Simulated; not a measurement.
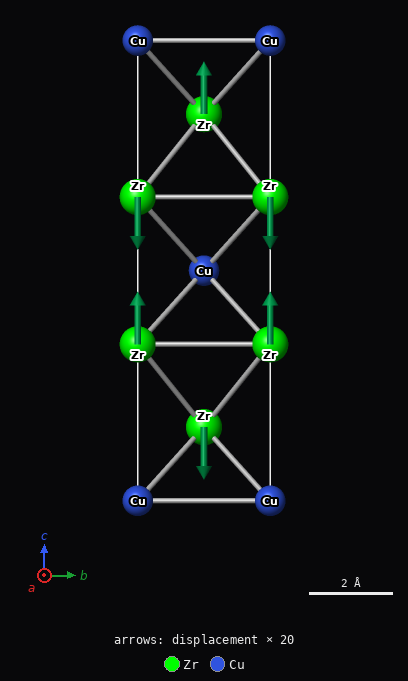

A relaxation of crystalline Zr$_{2}$Cu (set up in I4/mmm) (coarse preliminary run). The starting structure is drawn; green arrows show the displacements (the part carried along by the change of the cell is left out), magnified 20 times.

The picture is a ball-and-stick view of the conventional cell (2 times the calculation's cell), seen along the a axis. Lengths and directions refer to the drawn axes.

These are results of an electronic-structure code, DFT PBE, scalar-relativistic, plane waves, PAW, not measurements. (plane-wave cutoff 420 eV; k-point mesh 8 × 8 × 8; occupations gaussian; smearing width 0.1 eV; no spin polarisation; cell and atoms relaxed; force threshold 0.05 eV/Å; at most 70 steps)

Describe the change and its energy.

Over 2 accepted moves (4 points after the start) the energy falls by 20.1 meV per atom. The largest force component goes from 0.97 to 0.036 eV/Å. The pressure goes from 1.80 to −0.10 GPa. The line search rejected the trial step at point 1 of the run, counted from 0. At 1 point the geometry stayed and the basis and grid were re-selected for the new cell (energy shift of less than 0.05 meV per atom at most each time). The largest moves relative to the cell, 0.064 Å, are those of Zr atoms. Cu stays in place. Cell: a = b 3.220 → 3.227 Å (+0.2 %), c 11.183 → 11.247 Å (+0.6 %). Volume +1.0 %. Near-neighbour distances that change, for instance: Zr–Zr 3.579 → 3.471 Å, Zr–Zr 3.039 → 3.137 Å, Cu–Zr 2.896 → 2.867 Å, Zr–Zr 3.220 → 3.227 Å. The space group stays I4/mmm (No. 139). Cost: 14 s on 2 threads of Arm Neoverse V1, on a shared host, peak memory 0.41 GiB.
